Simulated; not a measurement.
# Pt2W (Immm): further runs

Runs on Pt2W. Level: LDA. Tasks: single point, equation of state.

Everything below comes from runs of the program. Logs are shortened: lines on timing, memory, paths and dates and some standing lists are left out, and cuts for length are marked.

### Step 1. The crystal as given

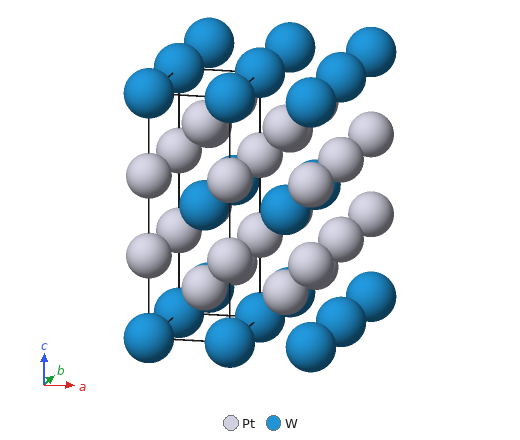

The structure, seen slightly off an axis (platinum light grey, tungsten blue).

The cell comes from a database or a generator and needn't be the stable form of this composition.

### Step 2. Single point, LDA, 14.30 Å³/atom (volume scaled by 0.94)

input.yaml reads:

```yaml
crystal:
  lattice:
    - [-1.3580651201, 1.9417385137, 4.0684785496]
    - [1.3580651201, -1.9417385137, 4.0684785496]
    - [1.3580651201, 1.9417385137, -4.0684785496]
  atoms:
    - { symbol: Pt, position: [0.3367753, 0.3367753, 0.0] }
    - { symbol: Pt, position: [0.6632247, 0.6632247, 0.0] }
    - { symbol: W, position: [0.0, 0.0, 0.0] }
hamiltonian:
  xc: lda
  pseudopotentials: { kind: paw }
kpoints:
  mp_grid: { grid: [12, 12, 12] }
scf:
  occupations: { method: fermi_dirac, width: 0.05 }
output:
  forces: true
  stress: true
  eigenvalues: true
```

Potentials or basis: built-in PAW.

Command:

```console
$ dft run input.yaml --threads 2 --pin off --max-ram 5632MiB --backend cpu --events-out ev --progress --plain --runs-dir out
```

Output:

```text
Warning: RAYON_NUM_THREADS=2 ignored (pool sized by the plan → 2); use --threads N
basis.fft_grid_basis auto: the FFT boxes are laid along the combinations [[1, 0, 1], [0, 1, 1], [0, 0, 1]] of the cell's own vectors, 3.883, 2.716 and 4.708 Å long. The dense box has 27×20×32 points. Along the cell's own vectors, as sized, it would have 32×32×32, 1.90 times as many. Of the 8 symmetry operations that the crystal satisfies within crystal.symmetry.tolerance (time reversal apart; of a slab, those that keep its plane) the dense box along the cell's own vectors carries 8, and the one as laid loses 6 of those. basis.fft_grid_basis: typed keeps the cell's own vectors: state it where this run's energies or levels are differenced outside the engine with another run's, or held beside a run that keeps those vectors.
Engine: dft, aarch64-unknown-linux-gnu
Pseudopotentials: kind: paw
Pseudopotential: Pt, paw, valence charge 18, recommended cutoff 420 eV (normal), Pt.paw
Pseudopotential: W, paw, valence charge 14, recommended cutoff 420 eV (normal), W.paw
Functional definition: SPW92
  exchange = slater_x
  correlation = pw_c
Crystal: 3 atoms, lattice volume = 42.914 Å³
Basis set: ecut = 420 eV, 843 PW (Γ), FFT grids on a1+a3, a2+a3, a3
Bands: 30, of which v1, the nominal top of the filled ones, is band 25 counted from 1 (24 counted from 0)
Symmetry: 8 space group operations
Space group: Immm (ITA 71), of the structure as read, at distance tolerance 3.5e-5 Å
k-points: 280 of 1728
Non-local potential: Pt, projectors of the file, l = 0: 3, l = 1: 2, l = 2: 2, l = 3: 1
Non-local potential: W, projectors of the file, l = 0: 3, l = 1: 2, l = 2: 2, l = 3: 1
PAW form: soft (Blöchl's): semilocal exchange-correlation on the pseudo side does not see the compensation charge
PAW frozen core: Pt, regenerated for the run's functional, and the local potential with it (the file was generated under x = pbe(κ = 0.804, μ = 0.2195149727645171), c = pbe(β = 0.06672455060314922))
PAW frozen core: W, regenerated for the run's functional, and the local potential with it (the file was generated under x = pbe(κ = 0.804, μ = 0.2195149727645171), c = pbe(β = 0.06672455060314922))
PAW one-centre angular grid: Pt, 590 points (default); XC on 64 Gauss nodes
PAW one-centre angular grid: W, 590 points (default); XC on 64 Gauss nodes
Initial density: superposition of atomic densities (neutral atoms: chi_scale 0, normalization atom), corrected by the library's trained network
Initial wavefunctions: pseudopotential atomic-orbital guess
Functional: x = slater, c = lda
SCF iter   1: F=—  HF=-34620.968090 eV  |F-HF|=—  |Δ(HF+E_count)|=         —  Δρ=9.41e-3  dr2=2.96e-2  ethr=1.77e-3  ⟨swp⟩=5.9  Hψ=31137  notcnv=0
preconditioner: auto → Kerker (q_TF=auto, 2.799 Å⁻¹)  [metal: Δε(μ)=0.022 eV  Ē_g=7.182 eV  σ=0.050 eV  W_gap=0.11  n_scr=10 (ndim 8)  ℏωp=28.9 eV  f_vac=0.000  D(μ)=1.34/eV (n_scr^D=6)]
SCF iter   2: F=—  HF=-34620.966076 eV  |F-HF|=—  |Δ(HF+E_count)|=   2.01e-3  Δρ=5.00e-3  dr2=7.88e-3  ethr=5.93e-5  ⟨swp⟩=1.7  Hψ=11439  notcnv=0
SCF iter   3: F=—  HF=-34620.964851 eV  |F-HF|=—  |Δ(HF+E_count)|=   1.22e-3  Δρ=5.35e-4  dr2=9.60e-5  ethr=1.58e-5  ⟨swp⟩=1.8  Hψ=10471  notcnv=0
SCF iter   4: F=—  HF=-34620.964832 eV  |F-HF|=—  |Δ(HF+E_count)|=   1.92e-5  Δρ=1.07e-4  dr2=3.73e-6  ethr=1.92e-7  ⟨swp⟩=2.3  Hψ=13148  notcnv=0
iter 5 did not close the SCF: its close was put off for the readings that it lacked (scf_convergence_deferred on its scf_iter line)
SCF iter   5: F=-34620.964832 eV  HF=-34620.964832 eV  |F-HF|=2.74e-8  |Δ(HF+E_count)|=   4.74e-7  Δρ=1.68e-5  dr2=7.85e-8  ethr=7.46e-9  ⟨swp⟩=2.1  Hψ=11159  notcnv=0
SCF iter   6: F=-34620.964832 eV  HF=-34620.964832 eV  |F-HF|=3.57e-9  |Δ(HF+E_count)|=   1.36e-8  Δρ=3.80e-6  dr2=6.34e-9  ethr=1.57e-10  ⟨swp⟩=2.7  Hψ=29603  notcnv=0
SCF 1 converged in 6 iterations: F = -34620.964832 eV  dr2 = 6.34e-9
SCF converged after 6 iterations
Free energy (F): -34620.964832 eV
Harris-Foulkes:  -34620.964832 eV  (|F-HF|=3.57e-9)
Internal energy: -34620.953582 eV  (E = F + TS)
E sigma→0 (E₀):  -34620.959207 eV
Entropy (-TS):   -0.011250 eV (-3.750 meV/atom)
Fermi energy:    25.244842 eV
--- Per-component energies (eV) ---
  E_band       = -273.788001
  E_kinetic    = 1736.186486
  E_local      = -3416.893709  (includes V_loc(G=0)·N_el)
  E_nonlocal   = 417.328868
  E_hartree    = 1280.524857
  E_xc         = -790.714032
  E_vxc        = -850.784171  (∫ρ·V_xc dr)
  E_paw        = -26664.988297  (= ΣΔE_a)
  E_vpaw       = -720.673924  (= ΣTr[D̂ρ^β])
  E_aug_tail   = 0.000260  (compensation charges beyond the density's cutoff)
  E_ewald      = -7183.608906
  E_core_change = 1.210892  (= ΣΔE_core)
  E_smearing   = -0.011250  (= −TS)
  E_closure    = -0.000000  (closes the sum)
  Σ components = -34620.964832   (vs F -34620.964832, Δ=0.00e0)
--- Forces (eV/Å), atoms counted from 1 ---
  atom   1  Pt     0.00000000     0.00000000    -0.10234522
  atom   2  Pt     0.00000000     0.00000000     0.10234522
  atom   3  W      0.00000000     0.00000000     0.00000000
  max |Σ_I F_I| component: 2.78e-17 eV/Å
--- Stress (GPa, compression-positive) ---
       10.837466       0.000000       0.000000
        0.000000       9.518002       0.000000
        0.000000       0.000000      10.424521
  P = ⅓ Tr σ = 10.2600 GPa (102.600 kbar)
--- Band table (eV; the first three rows and the last of 280) ---
  k-point 0: bands = ["-74.1209", "-74.0864", "-49.2517", "-28.4474", "-28.3794", "-28.1652", "-28.1476", "-28.0682", "-27.9941", "-13.5769", "-13.5299", "-12.9256", "14.1179", "18.3570", "19.0098", "19.6686", "19.8865", "20.5308", "20.7900", "21.1029", "21.8433", "22.5416", "22.8778", "22.8960", "23.8629", "24.3684", "26.7573", "27.9719", "29.4358", "31.6824"]
  k-point 1: bands = ["-74.1191", "-74.0862", "-49.2473", "-28.4456", "-28.3731", "-28.1682", "-28.1514", "-28.0804", "-28.0178", "-13.5690", "-13.5254", "-12.9934", "14.4289", "18.5508", "19.1824", "19.6186", "19.7171", "20.5097", "20.5754", "21.0515", "21.9654", "22.2382", "22.6287", "22.8693", "24.4287", "24.5086", "26.4842", "27.9375", "30.1263", "32.0102"]
  k-point 2: bands = ["-74.1141", "-74.0856", "-49.2353", "-28.4396", "-28.3555", "-28.1811", "-28.1753", "-28.1006", "-28.0791", "-13.5484", "-13.5118", "-13.1751", "15.2753", "19.0542", "19.1999", "19.3641", "19.5449", "20.4423", "20.4596", "20.8764", "21.7545", "22.0830", "22.9395", "23.0578", "24.6515", "24.9087", "26.1255", "27.5793", "31.6417", "32.1982"]
  k-point 279: bands = ["-74.1105", "-74.0968", "-49.2521", "-28.4038", "-28.3459", "-28.2458", "-28.1407", "-28.0861", "-27.9761", "-13.5917", "-13.5256", "-12.9241", "16.7892", "16.9772", "17.3374", "17.8401", "19.4711", "20.7945", "20.8543", "21.7492", "21.8701", "22.8174", "22.9898", "23.2512", "24.2237", "26.8516", "27.2088", "27.2862", "27.7684", "28.3639"]
```

It took 13 s on 2 threads of Arm Neoverse N1, shared host; peak memory 0.51 GiB.

Results:

- Free energy: -34620.9648 eV
- Pressure: 10.3 GPa
- Largest force: 0.102 eV/Å
- Band gap on the k mesh: none (metal or under the smearing width)

Caveat: the PAW data sets come from PBE, with cores solved anew for the run's functional, which leaves a small shift of forces and pressure.

### Step 3. Single point, LDA, 14.61 Å³/atom (volume scaled by 0.96)

Edit input.yaml of step 2 so:

```diff
@@ -2,5 +2,5 @@
   lattice:
-    - [-1.3580651201, 1.9417385137, 4.0684785496]
-    - [1.3580651201, -1.9417385137, 4.0684785496]
-    - [1.3580651201, 1.9417385137, -4.0684785496]
+    - [-1.3676292741, 1.9554131791, 4.097130751]
+    - [1.3676292741, -1.9554131791, 4.097130751]
+    - [1.3676292741, 1.9554131791, -4.097130751]
   atoms:
@@ -20 +20,5 @@
   eigenvalues: true
+  write_density: true
+  write_potential: true
+  elf: true
+  volumetric_format: npy
```

Potentials or basis: built-in PAW.

Command:

```console
$ dft run input.yaml --threads 2 --pin off --max-ram 5632MiB --backend cpu --events-out ev --progress --plain --runs-dir out
```

Run time: 19 s. Hardware: 2 threads of Arm Neoverse N1, shared host; peak memory 0.53 GiB.

It converged, with:

```yaml
Free_energy: -34621.0006 eV
Pressure: 2.4 GPa
Largest_force: 0.049 eV/Å
Band_gap_on_the_k_mesh: none (metal or under the smearing width)
```

Caveat: the PAW data sets come from PBE, with cores solved anew for the run's functional, which leaves a small shift of forces and pressure.

### Step 4. Single point, LDA, 14.91 Å³/atom (volume scaled by 0.98)

input.yaml reads:

```yaml
crystal:
  lattice:
    - [-1.3770614982, 1.9688992134, 4.1253877181]
    - [1.3770614982, -1.9688992134, 4.1253877181]
    - [1.3770614982, 1.9688992134, -4.1253877181]
  atoms:
    - { symbol: Pt, position: [0.3367753, 0.3367753, 0.0] }
    - { symbol: Pt, position: [0.6632247, 0.6632247, 0.0] }
    - { symbol: W, position: [0.0, 0.0, 0.0] }
hamiltonian:
  xc: lda
  pseudopotentials: { kind: paw }
kpoints:
  mp_grid: { grid: [12, 12, 12] }
scf:
  occupations: { method: fermi_dirac, width: 0.05 }
output:
  forces: true
  stress: true
  eigenvalues: true
```

Command:

```console
$ dft run input.yaml --threads 2 --pin off --max-ram 5632MiB --backend cpu --events-out ev --progress --plain --runs-dir out
```

Wall time 12 s (2 threads of Arm Neoverse N1, shared host); peak memory 0.52 GiB.

The run converged. Its results:

- Free energy: -34620.9943 eV
- Pressure: -4.5 GPa
- Band gap on the k mesh: none (metal or under the smearing width)

Caveat: the PAW data sets come from PBE, with cores solved anew for the run's functional, which leaves a small shift of forces and pressure.

### Step 5. Single point, LDA, 15.22 Å³/atom

Edit input.yaml of step 4 so:

```diff
@@ -2,5 +2,5 @@
   lattice:
-    - [-1.3770614982, 1.9688992134, 4.1253877181]
-    - [1.3770614982, -1.9688992134, 4.1253877181]
-    - [1.3770614982, 1.9688992134, -4.1253877181]
+    - [-1.38636625, 1.98220299, 4.153262805]
+    - [1.38636625, -1.98220299, 4.153262805]
+    - [1.38636625, 1.98220299, -4.153262805]
   atoms:
@@ -20 +20,5 @@
   eigenvalues: true
+  write_density: true
+  write_potential: true
+  elf: true
+  volumetric_format: npy
```

Command:

```console
$ dft run input.yaml --threads 2 --pin off --max-ram 5632MiB --backend cpu --events-out ev --progress --plain --runs-dir out
```

Wall time 22 s (2 threads of Arm Neoverse N1, shared host); peak memory 0.54 GiB.

It converged, with:

| Quantity | Value |
| --- | --- |
| Free energy | -34620.9510 eV |
| Pressure | -10.6 GPa |
| Largest force | 0.046 eV/Å |
| Band gap on the k mesh | none (metal or under the smearing width) |

Caveat: the PAW data sets come from PBE, with cores solved anew for the run's functional, which leaves a small shift of forces and pressure.

### Step 6. Single point, LDA, 15.52 Å³/atom (volume scaled by 1.02)

input.yaml reads:

```yaml
crystal:
  lattice:
    - [-1.395547751, 1.9953305447, 4.1807686583]
    - [1.395547751, -1.9953305447, 4.1807686583]
    - [1.395547751, 1.9953305447, -4.1807686583]
  atoms:
    - { symbol: Pt, position: [0.3367753, 0.3367753, 0.0] }
    - { symbol: Pt, position: [0.6632247, 0.6632247, 0.0] }
    - { symbol: W, position: [0.0, 0.0, 0.0] }
hamiltonian:
  xc: lda
  pseudopotentials: { kind: paw }
kpoints:
  mp_grid: { grid: [12, 12, 12] }
scf:
  occupations: { method: fermi_dirac, width: 0.05 }
output:
  forces: true
  stress: true
  eigenvalues: true
```

Potentials or basis: built-in PAW.

Command:

```console
$ dft run input.yaml --threads 2 --pin off --max-ram 5632MiB --backend cpu --events-out ev --progress --plain --runs-dir out
```

It took 13 s on 2 threads of Arm Neoverse N1, shared host; peak memory 0.53 GiB.

Results (log left out):

```yaml
Free_energy: -34620.8747 eV
Pressure: -16.0 GPa
Largest_force: 0.088 eV/Å
Band_gap_on_the_k_mesh: none (metal or under the smearing width)
```

Caveat: the PAW data sets come from PBE, with cores solved anew for the run's functional, which leaves a small shift of forces and pressure.

### Step 7. Single point, LDA, 15.83 Å³/atom (volume scaled by 1.04)

Edit input.yaml of step 6 so:

```diff
@@ -2,5 +2,5 @@
   lattice:
-    - [-1.395547751, 1.9953305447, 4.1807686583]
-    - [1.395547751, -1.9953305447, 4.1807686583]
-    - [1.395547751, 1.9953305447, -4.1807686583]
+    - [-1.4046100033, 2.0082875996, 4.2079172674]
+    - [1.4046100033, -2.0082875996, 4.2079172674]
+    - [1.4046100033, 2.0082875996, -4.2079172674]
   atoms:
```

Command:

```console
$ dft run input.yaml --threads 2 --pin off --max-ram 5632MiB --backend cpu --events-out ev --progress --plain --runs-dir out
```

Run time: 13 s. Hardware: 2 threads of Arm Neoverse N1, shared host; peak memory 0.53 GiB.

The run converged. Its results:

- Free energy: -34620.7695 eV
- Pressure: -20.8 GPa
- Largest force: 0.128 eV/Å
- Band gap on the k mesh: none (metal or under the smearing width)

Caveat: the PAW data sets come from PBE, with cores solved anew for the run's functional, which leaves a small shift of forces and pressure.

### Step 8. Single point, LDA, 16.13 Å³/atom (volume scaled by 1.06)

Edit input.yaml of step 7 so:

```diff
@@ -2,5 +2,5 @@
   lattice:
-    - [-1.4046100033, 2.0082875996, 4.2079172674]
-    - [1.4046100033, -2.0082875996, 4.2079172674]
-    - [1.4046100033, 2.0082875996, -4.2079172674]
+    - [-1.4135568051, 2.0210795852, 4.2347200109]
+    - [1.4135568051, -2.0210795852, 4.2347200109]
+    - [1.4135568051, 2.0210795852, -4.2347200109]
   atoms:
```

Command:

```console
$ dft run input.yaml --threads 2 --pin off --max-ram 5632MiB --backend cpu --events-out ev --progress --plain --runs-dir out
```

Wall time 13 s (2 threads of Arm Neoverse N1, shared host); peak memory 0.53 GiB.

Results (log left out):

```yaml
Free_energy: -34620.6387 eV
Pressure: -25.0 GPa
Largest_force: 0.164 eV/Å
Band_gap_on_the_k_mesh: none (metal or under the smearing width)
```

Caveat: the PAW data sets come from PBE, with cores solved anew for the run's functional, which leaves a small shift of forces and pressure.

### Step 9. Equation of state, LDA

Potentials or basis: built-in PAW.

No new run: the results of the series are fitted here.

What came out:

```
Equilibrium volume                        : 14.71 Å³/atom
Bulk modulus at fixed shape and positions : 341 GPa
Pressure derivative of the bulk modulus   : 5.0
```

Energy against volume, from the lowest point:
```
volume (Å³/atom)  energy (meV/atom)
          14.305              11.91
          14.609               0.00
          14.914               2.08
          15.218              16.53
          15.522              41.94
          15.827              77.02
          16.131             120.63
```

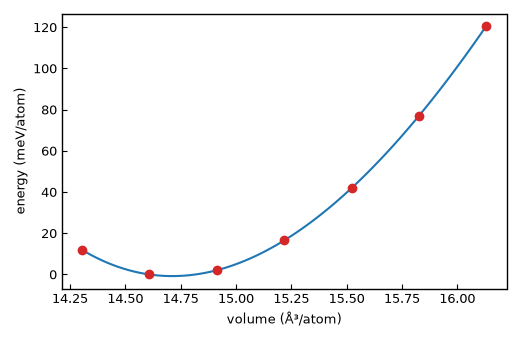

The points and the Birch-Murnaghan fit.

Caveat: the cell was scaled at fixed shape and fractional positions, which overstates the stiffness of a crystal with free parameters, most of all of layers and chains. The run has no spin-orbit coupling, so splittings on Pt, W are missing.
